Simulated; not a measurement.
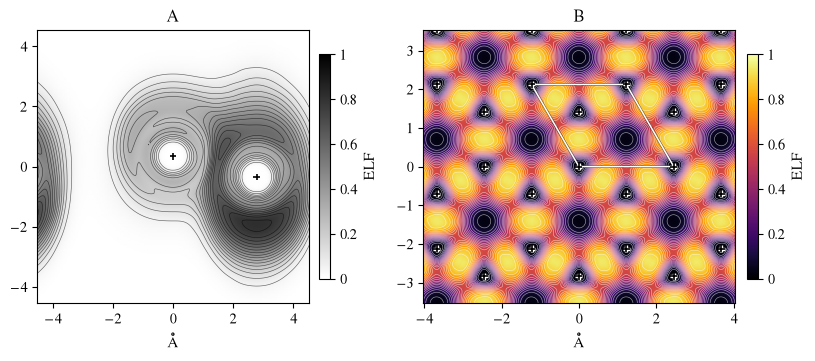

The electron localisation function of 2 systems, each on a plane through atoms (crosses mark nuclei in the plane).

All numbers below come from an electronic-structure code, DFT PBE+D3(BJ), scalar-relativistic, plane waves, PAW.

System 1: C, the (001) plane of the conventional cell. Space group R-3m; a structure from a database of computed crystals, not necessarily the ambient phase; changed on purpose from its base cell (volume × 0.88, shape and atoms relaxed); computed pressure about 8 GPa in this cell.

```
C
1.0
     2.45086    0.00000    0.00000
    -1.22543    2.12251    0.00000
     0.00000    0.00000   18.51213
C
12
Direct
  0.66667 0.33333 0.25227
  0.33333 0.66667 0.58561
  0.00000 0.00000 0.91894
  0.00000 0.00000 0.25219
  0.66667 0.33333 0.58553
  0.33333 0.66667 0.91886
  0.66667 0.33333 0.08114
  0.33333 0.66667 0.41447
  0.00000 0.00000 0.74781
  0.00000 0.00000 0.08106
  0.66667 0.33333 0.41439
  0.33333 0.66667 0.74773
```

System 2: InSb (slab), the (110) plane of the calculation cell, a cut from vacuum to vacuum. Changed on purpose from its base cell (biaxial strain +0.040, atoms relaxed).

Match each panel to its system.

Panel A is system 2, InSb: the plane holds In and Sb. In–Sb (2.87 Å): the ELF is about 0.60 at the midpoint. Panel B is system 1, C: the plane holds C. C–C (1.41 Å): the ELF peaks at about 0.95 between the atoms (a covalent bond).

Wall time of the runs: PBE+D3(BJ) relaxation (2 atoms), 31 s; PBE+D3(BJ) fixed-volume relaxation (4 atoms), 80 s. They ran on one thread of Intel Xeon 6975P-C (Granite Rapids). Launch command: `dft run input.yaml --threads 1 --pin off --max-ram 2560MiB --backend cpu --events-out ev --progress --plain --runs-dir out`. This isn't a like-for-like benchmark. The hosts were shared, and the program was a development build.
